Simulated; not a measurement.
**Run report: TlBiSe₂, geometry relaxation (part 1 of 2)**

- system: TlBiSe₂ (R-3m, 4 atoms in the cell)
- method: DFT, PBE, plane waves, PAW, no spin polarisation

The structure derives from a Materials Project entry. Figures and captions count atoms from 1; the log counts them from 0 in places.

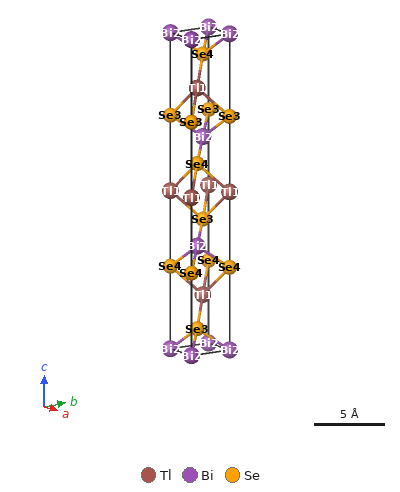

*The input geometry (ball-and-stick view of the cell 3 times as large as that of the calculation, set on its symmetry axes, seen slightly off an axis; atoms are numbered from 1 in the order of the input).*

Near neighbours in the crystal (not all of them lie inside the picture): Tl has 6 Se at 3.28 Å; Bi has 6 Se at 2.97 Å; Se has 3 Bi at 2.97 Å and 3 Tl at 3.28 Å.

### The input
```yaml
crystal:
  lattice:
    - [2.1411642013, 1.236201728, 7.58498069]
    - [-2.1411642013, 1.236201728, 7.58498069]
    - [0.0, -2.472403456, 7.58498069]
  atoms:
    - { symbol: Tl, position: [0.5, 0.5, 0.5] }
    - { symbol: Bi, position: [0.0, 0.0, 0.0] }
    - { symbol: Se, position: [0.73880363, 0.73880363, 0.73880363] }
    - { symbol: Se, position: [0.26119637, 0.26119637, 0.26119637] }
basis:
  ecutwfc: 240.0
kpoints:
  mp_grid: { grid: [12, 12, 12] }
hamiltonian:
  xc: pbe
scf:
  occupations: { method: gaussian, width: 0.01 }
output:
  forces: true
  stress: true
  eigenvalues: true
  write_density: true
  write_potential: true
  elf: true
  volumetric_format: npy
relax:
  adjacent_minimum: "off"
  f_tol: 0.005
  max_steps: 80
  cell: { stress_tol: 0.05 }
```

Launched with:
```bash
dft run input.yaml --threads 1 --pin off --max-ram 2560MiB --backend cpu --events-out ev --progress --plain --runs-dir out
```

### The program's output
```
Warning: basis.ecutwfc = 240 eV is below the records' recommended 420 eV, and the density's cutoff is lower with it unless basis.ecutrho_ratio is high enough to keep the records' density cutoff: compare with a run at a higher cutoff
basis.fft_grid_basis auto: the FFT boxes are laid along the combinations [[1, -1, 0], [0, 1, 0], [0, -1, 1]] of the cell's own vectors, 4.282, 7.978 and 4.282 Å long. The dense box has 24×45×24 points. Along the cell's own vectors, as sized, it would have 45×45×45, 3.52 times as many. Of the 12 symmetry operations that the crystal satisfies within crystal.symmetry.tolerance (time reversal apart; of a slab, those that keep its plane) the dense box along the cell's own vectors carries 12, and the one as laid loses 8 of those. basis.fft_grid_basis: typed keeps the cell's own vectors: state it where this run's energies or levels are differenced outside the engine with another run's, or held beside a run that keeps those vectors. Those combinations have planes normal to reciprocal vector 3, as the cell's own vectors have. Each planar average written beside output.write_density, output.write_potential has a row for each plane of the box: 24. The volumetric files lie along those combinations, not along the cell's own vectors: a cube or XSF file states them, and fields.json those of NumPy files.
Engine: dft, aarch64-unknown-linux-gnu
Pseudopotentials: kind: paw
Pseudopotential: Tl, paw, valence charge 13, recommended cutoff 420 eV (normal), Tl.paw
Pseudopotential: Bi, paw, valence charge 15, recommended cutoff 420 eV (normal), Bi.paw
Pseudopotential: Se, paw, valence charge 16, recommended cutoff 420 eV (normal), Se.paw
Functional definition: PBE
  parameter kappa = 0.804
  parameter beta = 0.06672455060314922
  exchange = pbe_x(kappa = kappa, mu = beta*pi^2/3)
  correlation = pbe_c(beta = beta)
Crystal: 4 atoms, lattice volume = 120.461 Å³
Basis set: ecut = 240 eV, 1021 PW (Γ), FFT grids on a1−a2, a2, −a2+a3, exchange–correlation on 48×90×48 points (8 copies of the dense FFT grid, shifted against one another)
Bands: 36, of which v1, the nominal top of the filled ones, is band 30 counted from 1 (29 counted from 0)
Symmetry: 12 space group operations
Space group: R-3m (ITA 166), of the structure as read, at distance tolerance 4.9e-5 Å
k-points: 189 of 1728
Non-local potential: Tl, projectors of the file, l = 0: 2, l = 1: 2, l = 2: 2, l = 3: 1
Non-local potential: Bi, projectors of the file, l = 0: 2, l = 1: 2, l = 2: 2, l = 3: 2
Non-local potential: Se, projectors of the file, l = 0: 2, l = 1: 2, l = 2: 3, l = 3: 1
PAW form: soft (Blöchl's): semilocal exchange-correlation on the pseudo side does not see the compensation charge
PAW one-centre angular grid: Tl, 590 points (default); XC on 64 Gauss nodes
PAW one-centre angular grid: Bi, 590 points (default); XC on 64 Gauss nodes
PAW one-centre angular grid: Se, 590 points (default); XC on 64 Gauss nodes
Initial density: superposition of atomic densities (neutral atoms: chi_scale 0, normalization atom), corrected by the library's trained network
Initial wavefunctions: pseudopotential atomic-orbital guess
Functional: x = pbe(κ = 0.804, μ = 0.2195149727645171), c = pbe(β = 0.06672455060314922)
SCF iter   1: F=—  HF=-34777.045699 eV  |F-HF|=—  |Δ(HF+E_count)|=         —  Δρ=1.54e-2  dr2=1.34e-1  ethr=1.77e-3  ⟨swp⟩=7.2  Hψ=25732  notcnv=0
preconditioner: auto → Resta (q_TF=auto, 2.429 Å⁻¹)  ε∞=4.0  [insulator: Δε(μ)=0.271 eV  Ē_g=10.634 eV  σ=0.010 eV  W_gap=1.00  n_scr=28 (ndim 8)  ℏωp=18.5 eV  f_vac=0.040  D(μ)=0.00/eV (n_scr^D=0)  ε∞_Penn≈4.0]
SCF iter   2: F=—  HF=-34776.834332 eV  |F-HF|=—  |Δ(HF+E_count)|=   2.11e-1  Δρ=6.93e-3  dr2=3.02e-2  ethr=2.24e-4  ⟨swp⟩=2.0  Hψ=14846  notcnv=0  defer=274
SCF iter   3: F=—  HF=-34776.817193 eV  |F-HF|=—  |Δ(HF+E_count)|=   1.71e-2  Δρ=1.82e-3  dr2=2.03e-3  ethr=5.04e-5  ⟨swp⟩=2.0  Hψ=13061  notcnv=0  defer=274
SCF iter   4: F=—  HF=-34776.816759 eV  |F-HF|=—  |Δ(HF+E_count)|=   4.34e-4  Δρ=5.39e-4  dr2=2.43e-4  ethr=3.38e-6  ⟨swp⟩=2.0  Hψ=8897  notcnv=0  defer=274
SCF iter   5: F=—  HF=-34776.816675 eV  |F-HF|=—  |Δ(HF+E_count)|=   8.43e-5  Δρ=6.66e-5  dr2=6.22e-6  ethr=4.06e-7  ⟨swp⟩=2.0  Hψ=9365  notcnv=0  defer=274
SCF iter   6: F=—  HF=-34776.816649 eV  |F-HF|=—  |Δ(HF+E_count)|=   2.54e-5  Δρ=1.85e-5  dr2=6.82e-7  ethr=1.04e-8  ⟨swp⟩=3.0  Hψ=12201  notcnv=0  defer=274
SCF iter   7: F=—  HF=-34776.816650 eV  |F-HF|=—  |Δ(HF+E_count)|=   6.35e-7  Δρ=6.33e-6  dr2=1.08e-7  ethr=1.67e-10  ⟨swp⟩=12.4  Hψ=44110  notcnv=0
SCF iter   8: F=-34776.816650 eV  HF=-34776.816650 eV  |F-HF|=3.89e-9  |Δ(HF+E_count)|=   1.19e-7  Δρ=1.68e-6  dr2=4.38e-9  ethr=1.67e-10  ⟨swp⟩=8.0  Hψ=38229  notcnv=0
SCF 1 converged in 8 iterations: F = -34776.816650 eV  dr2 = 4.38e-9
  greatest PAW one-centre occupation: 1.004 electrons in one spin orbital (limit 2), on the Bi atom at site 1 (counted from 0), in its partial waves of l = 2
relax step   1: F+E_penalty+E_count = -34776.81664990 eV  Δ(F+E_penalty+E_count) = +0.000e0 eV  max|allowed force component| = 6.726e-2 eV/Å  Δτ_max = 0.0000 Å  P = +1.017 GPa  Ω = 120.461 Å³  (8 SCF iters, dr2 threshold 1.00e-7 eV, accepted)
Crystal: 4 atoms, lattice volume = 123.982 Å³
Basis set: ecut = 240 eV, 1063 PW (Γ), FFT grids on a1−a2, a2, −a2+a3, exchange–correlation on 48×90×48 points (8 copies of the dense FFT grid, shifted against one another)
Initial density: handed on by an earlier stage of this run
Initial wavefunctions: those handed on with the density
iter 1 solved again at ethr=1.49e-5 eV; its pass at ethr=3.10e-3 eV (dr2=8.92e-3 eV) is discarded
SCF iter   1: F=—  HF=-34775.994836 eV  |F-HF|=—  |Δ(HF+E_count)|=         —  Δρ=2.18e-3  dr2=8.72e-3  ethr=1.49e-5  ⟨swp⟩=2.5  Hψ=31130  notcnv=0
preconditioner: auto → Resta (q_TF=auto, 2.417 Å⁻¹)  ε∞=4.0  [insulator: Δε(μ)=0.306 eV  Ē_g=10.626 eV  σ=0.010 eV  W_gap=1.00  n_scr=28 (ndim 8)  ℏωp=18.3 eV  f_vac=0.047  D(μ)=0.00/eV (n_scr^D=0)  ε∞_Penn≈4.0]
SCF iter   2: F=—  HF=-34775.988615 eV  |F-HF|=—  |Δ(HF+E_count)|=   6.22e-3  Δρ=9.72e-4  dr2=1.56e-3  ethr=1.45e-5  ⟨swp⟩=2.0  Hψ=13613  notcnv=0
SCF iter   3: F=—  HF=-34775.987959 eV  |F-HF|=—  |Δ(HF+E_count)|=   6.56e-4  Δρ=2.99e-4  dr2=9.67e-5  ethr=2.61e-6  ⟨swp⟩=2.0  Hψ=13609  notcnv=0
SCF iter   4: F=—  HF=-34775.987954 eV  |F-HF|=—  |Δ(HF+E_count)|=   5.43e-6  Δρ=1.21e-4  dr2=2.03e-5  ethr=1.61e-7  ⟨swp⟩=2.3  Hψ=11594  notcnv=0
SCF iter   5: F=—  HF=-34775.987962 eV  |F-HF|=—  |Δ(HF+E_count)|=   8.11e-6  Δρ=2.43e-5  dr2=1.31e-6  ethr=3.39e-8  ⟨swp⟩=2.0  Hψ=8017  notcnv=0
SCF iter   6: F=-34775.987963 eV  HF=-34775.987963 eV  |F-HF|=6.23e-8  |Δ(HF+E_count)|=   1.34e-6  Δρ=6.72e-6  dr2=1.06e-7  ethr=6.67e-10  ⟨swp⟩=9.3  Hψ=47362  notcnv=0
SCF 2 converged in 6 iterations: F = -34775.987963 eV  dr2 = 1.06e-7
  Residual-converged pass: ⟨swp⟩=1.0  Hψ=7561  notcnv=0  max |occ|·‖R‖ = 7.1e-9 eV (tolerance 1.0e-8 eV)  dr2=1.06e-7  dr2_onsite=7.29e-9  max |Δocc| = 6.4e-116
  greatest PAW one-centre occupation: 1.006 electrons in one spin orbital (limit 2), on the Bi atom at site 1 (counted from 0), in its partial waves of l = 2
relax step   2: F+E_penalty+E_count = -34775.98796346 eV  Δ(F+E_penalty+E_count) = +8.287e-1 eV  max|allowed force component| = 1.688e-1 eV/Å  Δτ_max = 0.0170 Å  P = -6.448 GPa  Ω = 123.982 Å³  energy of the carried Pulay correction = -7.668e-1 eV  (6 SCF iters, dr2 threshold 4.00e-7 eV, rejected (line search))
[... from here on the SCF iterations and repeated set-up lines of each step are left out, up to the last step ...]
SCF 3 converged in 9 iterations: F = -34776.711254 eV  dr2 = 1.02e-11
relax step   3: F+E_penalty+E_count = -34776.71125390 eV  Δ(F+E_penalty+E_count) = +1.054e-1 eV  max|allowed force component| = 2.133e-2 eV/Å  Δτ_max = 0.0039 Å  P = -0.033 GPa  Ω = 120.947 Å³  energy of the carried Pulay correction = -1.071e-1 eV  (9 SCF iters, accepted)
SCF 4 converged in 4 iterations: F = -34776.688258 eV  dr2 = 6.45e-8
relax step   4: F+E_penalty+E_count = -34776.68825840 eV  Δ(F+E_penalty+E_count) = +2.300e-2 eV  max|allowed force component| = 3.024e-2 eV/Å  Δτ_max = 0.0008 Å  P = -0.237 GPa  Ω = 121.046 Å³  energy of the carried Pulay correction = -1.289e-1 eV  (4 SCF iters, dr2 threshold 1.41e-7 eV, rejected (line search))
SCF 5 converged in 8 iterations: F = -34776.716257 eV  dr2 = 3.13e-12
relax step   5: F+E_penalty+E_count = -34776.71625706 eV  Δ(F+E_penalty+E_count) = -5.003e-3 eV  max|allowed force component| = 7.701e-3 eV/Å  Δτ_max = 0.0024 Å  P = -0.018 GPa  Ω = 120.925 Å³  energy of the carried Pulay correction = -1.023e-1 eV  (8 SCF iters, accepted)
SCF 6 converged in 4 iterations: F = -34776.719874 eV  dr2 = 1.43e-9
relax step   6: F+E_penalty+E_count = -34776.71987389 eV  Δ(F+E_penalty+E_count) = -3.617e-3 eV  max|allowed force component| = 9.207e-6 eV/Å  Δτ_max = 0.0013 Å  P = +0.001 GPa  Ω = 120.908 Å³  energy of the carried Pulay correction = -9.871e-2 eV  (4 SCF iters, dr2 threshold 3.71e-9 eV, accepted)
SCF 7 converged in 8 iterations: F = -34776.811317 eV  dr2 = 6.45e-12
relax step   7: F+E_penalty+E_count = -34776.81131710 eV  Δ(F+E_penalty+E_count) = -9.144e-2 eV  max|allowed force component| = 2.612e-4 eV/Å  Δτ_max = 0.0000 Å  P = +0.735 GPa  Ω = 120.908 Å³  stress off target by 7.38e-1 GPa  SCF on the basis re-selected at this cell (its energy is not comparable with the rows above)  (8 SCF iters)
SCF 8 converged in 4 iterations: F = -34776.730875 eV  dr2 = 1.33e-7
relax step   8: F+E_penalty+E_count = -34776.73087462 eV  Δ(F+E_penalty+E_count) = +8.044e-2 eV  max|allowed force component| = 2.069e-4 eV/Å  Δτ_max = 0.0021 Å  P = +0.307 GPa  Ω = 121.277 Å³  energy of the carried Pulay correction = -8.165e-2 eV  (4 SCF iters, dr2 threshold 4.00e-7 eV, accepted)
SCF 9 converged in 4 iterations: F = -34776.674968 eV  dr2 = 8.11e-8
relax step   9: F+E_penalty+E_count = -34776.67496763 eV  Δ(F+E_penalty+E_count) = +5.591e-2 eV  max|allowed force component| = 5.900e-4 eV/Å  Δτ_max = 0.0014 Å  P = +0.013 GPa  Ω = 121.530 Å³  energy of the carried Pulay correction = -1.378e-1 eV  (4 SCF iters, dr2 threshold 2.44e-7 eV, accepted)
SCF 10 converged in 8 iterations: F = -34776.822227 eV  dr2 = 1.51e-11
relax step  10: F+E_penalty+E_count = -34776.82222709 eV  Δ(F+E_penalty+E_count) = -1.473e-1 eV  max|allowed force component| = 1.008e-3 eV/Å  Δτ_max = 0.0000 Å  P = +0.496 GPa  Ω = 121.530 Å³  stress off target by 5.00e-1 GPa  SCF on the basis re-selected at this cell (its energy is not comparable with the rows above)  (8 SCF iters)
SCF 11 converged in 4 iterations: F = -34776.728506 eV  dr2 = 1.76e-7
relax step  11: F+E_penalty+E_count = -34776.72850615 eV  Δ(F+E_penalty+E_count) = +9.372e-2 eV  max|allowed force component| = 1.556e-4 eV/Å  Δτ_max = 0.0026 Å  P = +0.134 GPa  Ω = 121.960 Å³  energy of the carried Pulay correction = -9.457e-2 eV  (4 SCF iters, dr2 threshold 4.00e-7 eV, accepted)
SCF 12 converged in 4 iterations: F = -34776.693853 eV  dr2 = 3.96e-8
relax step  12: F+E_penalty+E_count = -34776.69385284 eV  Δ(F+E_penalty+E_count) = +3.465e-2 eV  max|allowed force component| = 2.752e-3 eV/Å  Δτ_max = 0.0005 Å  P = -0.003 GPa  Ω = 122.117 Å³  energy of the carried Pulay correction = -1.293e-1 eV  (4 SCF iters, dr2 threshold 4.60e-8 eV, accepted)
SCF 13 converged in 8 iterations: F = -34776.823685 eV  dr2 = 2.98e-11
relax step  13: F+E_penalty+E_count = -34776.82368504 eV  Δ(F+E_penalty+E_count) = -1.298e-1 eV  max|allowed force component| = 2.856e-3 eV/Å  Δτ_max = 0.0000 Å  P = +0.290 GPa  Ω = 122.117 Å³  stress off target by 3.06e-1 GPa  SCF on the basis re-selected at this cell (its energy is not comparable with the rows above)  (8 SCF iters)
SCF 14 converged in 4 iterations: F = -34776.746655 eV  dr2 = 1.25e-7
relax step  14: F+E_penalty+E_count = -34776.74665504 eV  Δ(F+E_penalty+E_count) = +7.703e-2 eV  max|allowed force component| = 2.012e-4 eV/Å  Δτ_max = 0.0026 Å  P = +0.003 GPa  Ω = 122.471 Å³  energy of the carried Pulay correction = -7.733e-2 eV  (4 SCF iters, dr2 threshold 2.33e-7 eV, accepted)
SCF 15 converged in 4 iterations: F = -34776.744667 eV  dr2 = 4.09e-9
relax step  15: F+E_penalty+E_count = -34776.74466666 eV  Δ(F+E_penalty+E_count) = +1.988e-3 eV  max|allowed force component| = 3.182e-3 eV/Å  Δτ_max = 0.0003 Å  P = -0.001 GPa  Ω = 122.480 Å³  energy of the carried Pulay correction = -7.933e-2 eV  (4 SCF iters, dr2 threshold 2.86e-8 eV, accepted)
SCF 16 converged in 4 iterations: F = -34776.746335 eV  dr2 = 1.34e-9
relax step  16: F+E_penalty+E_count = -34776.74633480 eV  Δ(F+E_penalty+E_count) = -1.668e-3 eV  max|allowed force component| = 3.071e-4 eV/Å  Δτ_max = 0.0005 Å  P = -0.000 GPa  Ω = 122.473 Å³  energy of the carried Pulay correction = -7.768e-2 eV  (4 SCF iters, dr2 threshold 1.52e-8 eV, accepted)
SCF 17 converged in 7 iterations: F = -34776.828842 eV  dr2 = 5.94e-12
relax step  17: F+E_penalty+E_count = -34776.82884179 eV  Δ(F+E_penalty+E_count) = -8.251e-2 eV  max|allowed force component| = 9.567e-4 eV/Å  Δτ_max = 0.0000 Å  P = +0.173 GPa  Ω = 122.473 Å³  stress off target by 1.98e-1 GPa  SCF on the basis re-selected at this cell (its energy is not comparable with the rows above)  (7 SCF iters)
SCF 18 converged in 4 iterations: F = -34776.783491 eV  dr2 = 4.11e-8
relax step  18: F+E_penalty+E_count = -34776.78349147 eV  Δ(F+E_penalty+E_count) = +4.535e-2 eV  max|allowed force component| = 3.068e-5 eV/Å  Δτ_max = 0.0014 Å  P = +0.003 GPa  Ω = 122.682 Å³  energy of the carried Pulay correction = -4.547e-2 eV  (4 SCF iters, dr2 threshold 9.85e-8 eV, accepted)
SCF 19 converged in 7 iterations: F = -34776.824512 eV  dr2 = 6.89e-12
relax step  19: F+E_penalty+E_count = -34776.82451210 eV  Δ(F+E_penalty+E_count) = -4.102e-2 eV  max|allowed force component| = 1.716e-4 eV/Å  Δτ_max = 0.0000 Å  P = +0.114 GPa  Ω = 122.682 Å³  stress off target by 1.38e-1 GPa  SCF on the basis re-selected at this cell (its energy is not comparable with the rows above)  (7 SCF iters)
SCF 20 converged in 4 iterations: F = -34776.794236 eV  dr2 = 1.90e-8
relax step  20: F+E_penalty+E_count = -34776.79423575 eV  Δ(F+E_penalty+E_count) = +3.028e-2 eV  max|allowed force component| = 7.682e-5 eV/Å  Δτ_max = 0.0009 Å  P = +0.001 GPa  Ω = 122.822 Å³  energy of the carried Pulay correction = -3.033e-2 eV  (4 SCF iters, dr2 threshold 4.78e-8 eV, accepted)
SCF 21 converged in 7 iterations: F = -34776.824514 eV  dr2 = 4.28e-12
relax step  21: F+E_penalty+E_count = -34776.82451369 eV  Δ(F+E_penalty+E_count) = -3.028e-2 eV  max|allowed force component| = 1.047e-4 eV/Å  Δτ_max = 0.0000 Å  P = +0.070 GPa  Ω = 122.822 Å³  stress off target by 9.60e-2 GPa  SCF on the basis re-selected at this cell (its energy is not comparable with the rows above)  (7 SCF iters)
SCF 22 converged in 4 iterations: F = -34776.805798 eV  dr2 = 7.85e-9
relax step  22: F+E_penalty+E_count = -34776.80579847 eV  Δ(F+E_penalty+E_count) = +1.872e-2 eV  max|allowed force component| = 1.374e-4 eV/Å  Δτ_max = 0.0005 Å  P = -0.000 GPa  Ω = 122.908 Å³  energy of the carried Pulay correction = -1.874e-2 eV  (4 SCF iters, dr2 threshold 2.30e-8 eV, accepted)
SCF 23 converged in 6 iterations: F = -34776.824501 eV  dr2 = 1.12e-11
relax step  23: F+E_penalty+E_count = -34776.82450070 eV  Δ(F+E_penalty+E_count) = -1.870e-2 eV  max|allowed force component| = 1.963e-4 eV/Å  Δτ_max = 0.0000 Å  P = +0.043 GPa  Ω = 122.908 Å³  stress off target by 6.68e-2 GPa  SCF on the basis re-selected at this cell (its energy is not comparable with the rows above)  (6 SCF iters)
SCF 24 converged in 4 iterations: F = -34776.812907 eV  dr2 = 3.27e-9
relax step  24: F+E_penalty+E_count = -34776.81290662 eV  Δ(F+E_penalty+E_count) = +1.159e-2 eV  max|allowed force component| = 4.598e-4 eV/Å  Δτ_max = 0.0003 Å  P = -0.001 GPa  Ω = 122.962 Å³  energy of the carried Pulay correction = -1.160e-2 eV  (4 SCF iters, dr2 threshold 1.12e-8 eV, accepted)
SCF 25 converged in 5 iterations: F = -34776.824836 eV  dr2 = 3.60e-11
relax step  25: F+E_penalty+E_count = -34776.82483633 eV  Δ(F+E_penalty+E_count) = -1.193e-2 eV  max|allowed force component| = 6.039e-4 eV/Å  Δτ_max = 0.0000 Å  P = +0.027 GPa  Ω = 122.962 Å³  stress off target by 5.16e-2 GPa  SCF on the basis re-selected at this cell (its energy is not comparable with the rows above)  (5 SCF iters)
SCF 26 converged in 4 iterations: F = -34776.817274 eV  dr2 = 1.35e-9
relax step  26: F+E_penalty+E_count = -34776.81727398 eV  Δ(F+E_penalty+E_count) = +7.562e-3 eV  max|allowed force component| = 4.166e-5 eV/Å  Δτ_max = 0.0003 Å  P = +0.000 GPa  Ω = 122.997 Å³  energy of the carried Pulay correction = -7.567e-3 eV  (4 SCF iters, dr2 threshold 6.65e-9 eV, accepted)
iter 1 solved again at ethr=3.58e-8 eV; its pass at ethr=3.10e-3 eV (dr2=2.15e-5 eV) is discarded
SCF iter   1: F=—  HF=-34776.825410 eV  |F-HF|=—  |Δ(HF+E_count)|=         —  Δρ=2.31e-5  dr2=3.34e-7  ethr=3.58e-8  ⟨swp⟩=3.8  Hψ=44230  notcnv=0
preconditioner: auto → Resta (q_TF=auto, 2.421 Å⁻¹)  ε∞=3.9  [insulator: Δε(μ)=0.324 eV  Ē_g=10.684 eV  σ=0.010 eV  W_gap=1.00  n_scr=28 (ndim 8)  ℏωp=18.3 eV  f_vac=0.043  D(μ)=0.00/eV (n_scr^D=0)  ε∞_Penn≈3.9]
SCF iter   2: F=—  HF=-34776.825381 eV  |F-HF|=—  |Δ(HF+E_count)|=   2.94e-5  Δρ=9.92e-6  dr2=6.52e-8  ethr=5.57e-10  ⟨swp⟩=2.0  Hψ=12474  notcnv=0
SCF iter   3: F=—  HF=-34776.825381 eV  |F-HF|=—  |Δ(HF+E_count)|=   3.99e-8  Δρ=2.29e-6  dr2=3.51e-9  ethr=1.09e-10  ⟨swp⟩=2.0  Hψ=12470  notcnv=0
SCF iter   4: F=—  HF=-34776.825381 eV  |F-HF|=—  |Δ(HF+E_count)|=  2.69e-10  Δρ=6.70e-7  dr2=4.47e-10  ethr=5.85e-12  ⟨swp⟩=2.0  Hψ=8380  notcnv=0
SCF iter   5: F=-34776.825381 eV  HF=-34776.825381 eV  |F-HF|=7.28e-12  |Δ(HF+E_count)|=  1.09e-10  Δρ=9.42e-8  dr2=1.68e-11  ethr=1.00e-12  ⟨swp⟩=4.0  Hψ=30122  notcnv=0
SCF 27 converged in 5 iterations: F = -34776.825381 eV  dr2 = 1.68e-11
relax step  27: F+E_penalty+E_count = -34776.82538090 eV  Δ(F+E_penalty+E_count) = -8.107e-3 eV  max|allowed force component| = 2.645e-4 eV/Å  Δτ_max = 0.0000 Å  P = +0.017 GPa  Ω = 122.997 Å³  stress off target by 3.93e-2 GPa  SCF on the basis re-selected at this cell (its energy is not comparable with the rows above)  (5 SCF iters)
```

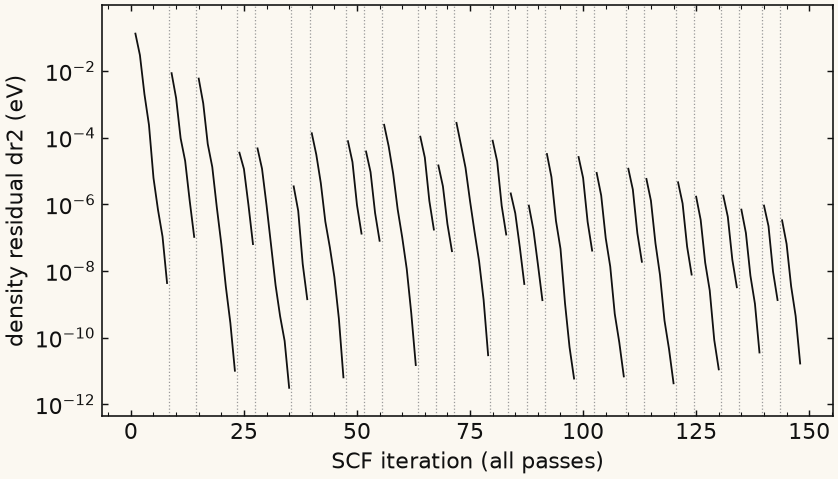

*Convergence of the self-consistent field: density residual dr2 against the SCF iteration. The dotted lines part the SCF passes of the relaxation: geometry steps, rejected trials and re-solves on a re-selected basis.*

The 27 passes take 4 to 9 iterations each, 148 in all.

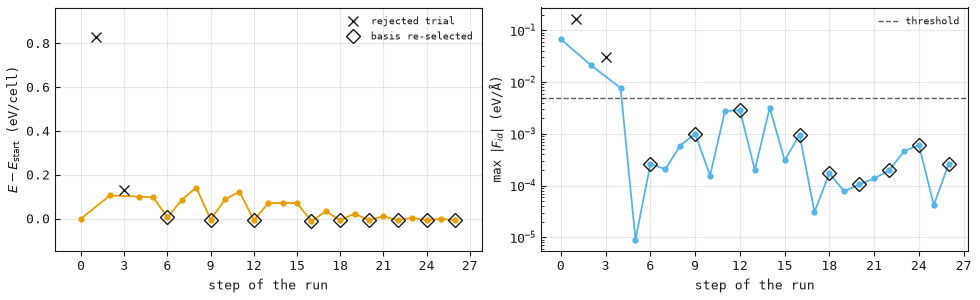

*Progress of the relaxation, step by step (the first geometry is step 0 here and step 1 in the log).*

Time and hardware: the PBE cell relaxation behind this (4 atoms in its input) took 9.9 min of wall time on one thread of Arm Neoverse V1, with a peak memory of 0.56 GiB. The host was shared with other jobs. The program was a development build.
